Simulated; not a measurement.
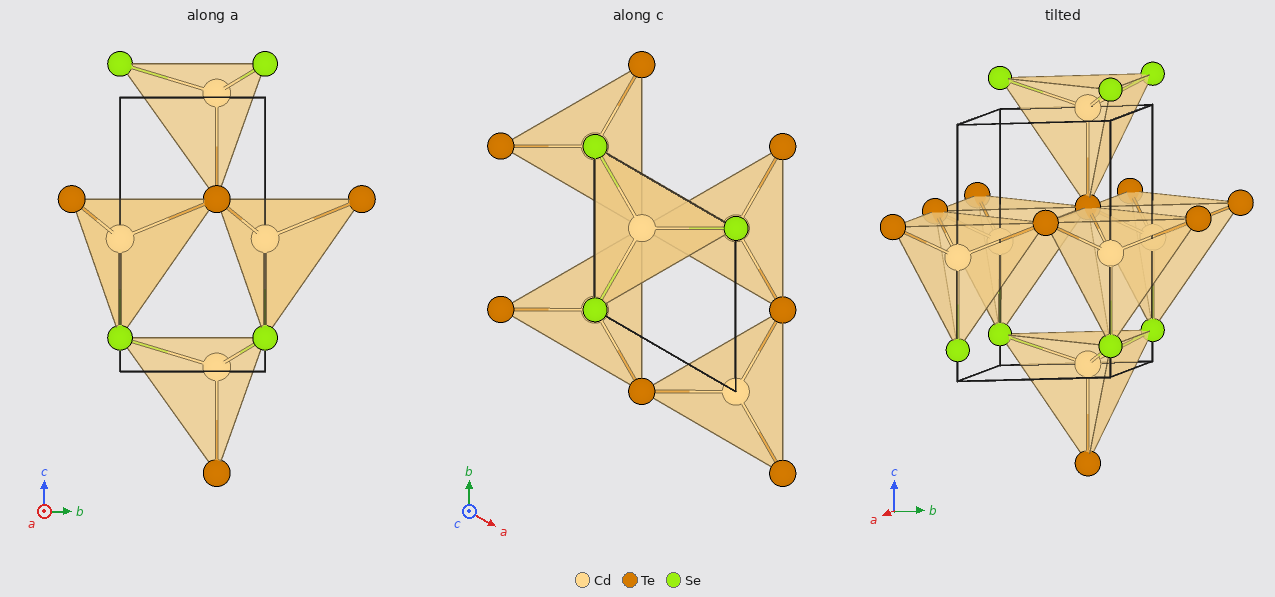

Polyhedral drawing of the structure, looking along the a axis, along the c axis and slightly off an axis. One unit cell is framed, with atoms on its boundary repeated. Some atoms of the next cells are drawn as well.

Cell constants: a = 4.487 Å, b = 4.496 Å, c = 7.339 Å, α = 90.00°, β = 90.00°, γ = 120.18°.

Sticks join Cd–Se up to 3.38 Å, Cd–Te up to 3.55 Å (cut-off distances).

The composition is Cd₂TeSe.

### What lies around Te?

Four Cd in a tetrahedral arrangement at about 2.8 Å.

### What kind of network do the bonds form?

The bonds build a three-dimensional framework.

Source of the structure: a structure listed in the Materials Project. The cell was then strained or its atoms displaced on purpose. It went into a calculation with the program.

Cost: the r2SCAN single point behind this (4 atoms in its input) took 25 s on 4 threads of Arm Neoverse V2, with a peak memory of 0.88 GiB. The host was shared, and the program was a development build.
